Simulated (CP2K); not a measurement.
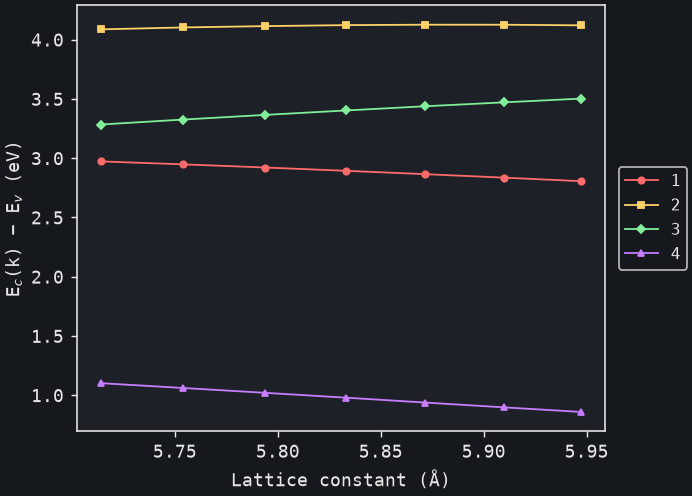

Lowest conduction level at each named k point, counted from the valence-band top at Γ. The curves are numbered.

System: zincblende CdS, space group F-43m, 2 atoms in the primitive cell. The cell is scaled uniformly. Method: PBEsol, POTENTIAL_UZH Cd GTH-PBE-q12, S GTH-PBE-q6; TZVP-MOLOPT-PBE-GTH basis, no spin polarisation, no spin-orbit coupling, 8×8×8 k mesh, Fermi-Dirac smearing of 0.1 eV (CP2K 2026.2).

### Which curve belongs to which k point: K, L, X and Γ?

1 is L; 2 is K; 3 is X; 4 is Γ. Γ falls by 0.24 eV, L falls by 0.16 eV, X rises by 0.22 eV and K rises by 0.03 eV.

### Which of these conduction levels is lowest, and does that change?

The lowest is the one at Γ, over the whole range, so among these points the gap stays direct.

The potentials were made for another functional. The basis of atomic orbitals isn't converged, which shifts gaps and empty levels. LDA, GGA and most meta-GGA functionals understate gaps. The usual form of CdS is wurtzite, though both occur.

Time and hardware: 7 timed runs behind this (PBEsol single point; inputs of 2 atoms) needed 11 to 15 s of wall time each (median 13 s), on 2 threads of Arm Neoverse V2. Launch command: `OMP_NUM_THREADS=2 cp2k.psmp -i cds_eos.inp -o cds_eos.out`. The hosts were shared with other jobs, which can slow a run.
